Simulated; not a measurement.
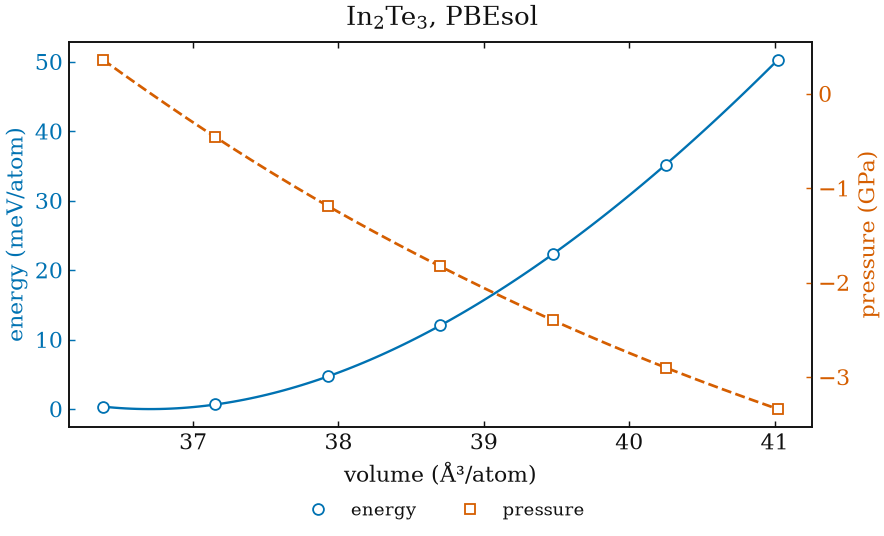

Plotted: energy and pressure against volume for In₂Te₃, space group Imm2 (No. 44).

Cell as given: a = 7.771 Å, b = 7.771 Å, c = 7.771 Å, α = 146.54°, β = 60.67°, γ = 130.97°; 5 atoms.

How it was computed, with an electronic-structure code: all-electron LAPW DFT, no spin polarisation; energies at scaled volumes of the given cell, shape and fractions fixed, counted from the fit's minimum, third-order Birch-Murnaghan fit. Level: PBEsol.

```
         setting                                   value
          k mesh                                   7×7×7
     occupations                             Fermi–Dirac
  smearing width                                 0.05 eV
      potentials  all electron LAPW, scalar relativistic
program settings               basis error eV/atom 0.001
```

Q: How stiff is the solid, and where is its volume at rest?

A: A third-order Birch–Murnaghan fit gives V0 = 36.70 Å³/atom, B0 = 39.4 GPa and B′ = 4.9.

Q: Read off the course of the pressure.

A: It falls from 0.36 GPa at volume 36.38 Å³/atom to −3.34 GPa at 41.02 Å³/atom, and changes sign near 36.72 Å³/atom.

Keep in mind: shape and atomic fractions are frozen while scaling, which makes layered, chain and framework solids too stiff.

Time and hardware: the PBEsol equation of state behind this (5 atoms in its input) needed 16 min of wall time on 4 threads of AMD EPYC 7R43 (Zen 3). The host was shared, and the program was a development build.
